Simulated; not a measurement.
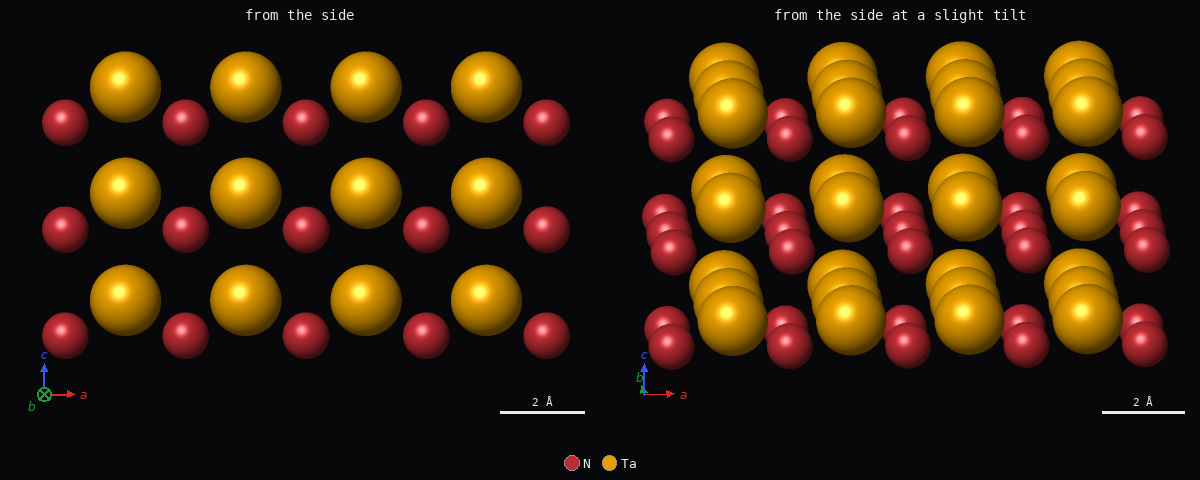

A spheres-only picture of a periodic slab, seen from the side and from the side at a slight tilt. The surface normal points up in side views; the vacuum is left out. 2×1 cells are drawn in the plane, with atoms at the edges repeated.

The cell holds 12 Ta, 12 N. The slab was cut from bulk TaN (P-6m2).

Question: Name the terminations.

Answer: The top face ends in Ta, the bottom face in N. The faces differ, so the slab can carry a dipole.

Question: What height do the atoms span?

Answer: About 6 Å from the lowest to the highest atom.

Question: Name the atomic layers in order from the top face down.

Answer: Six planes: Ta / N / Ta / N / Ta / N.

Question: On which plane does the slab lie?

Answer: (1 0 0).

Method used: DFT PBE, scalar-relativistic, plane waves, PAW. It ran with 420 eV cutoff, k-point mesh 3×3×1, Gaussian smearing of 0.1 eV, no spin polarisation.

Question: How much energy takes an electron from the Fermi level to the vacuum on each side?

Answer: 5.39 eV at the top and 6.31 eV at the bottom.

Its origin is a structure based on an entry of the Crystallography Open Database, from which, or from its relaxed cell, a slab was cut. The atoms were relaxed in a fixed cell with DFT PBE, scalar-relativistic, plane waves, PAW, but for twelve held in place.

Some atoms or directions were held in place while the rest relaxed, and force components of up to 3.3 eV/Å remain.

Cost: a run of the PBE relaxation behind this (24 atoms in its input) took 50 s of wall time on 4 threads of Intel Xeon Platinum 8259CL (Skylake/Cascade Lake), with a peak memory of 1.9 GiB. The command was `dft run input.yaml --threads 4 --pin off --max-ram 10240MiB --backend cpu --events-out ev --progress --plain --runs-dir out`. The host was shared, and the program was a development build.
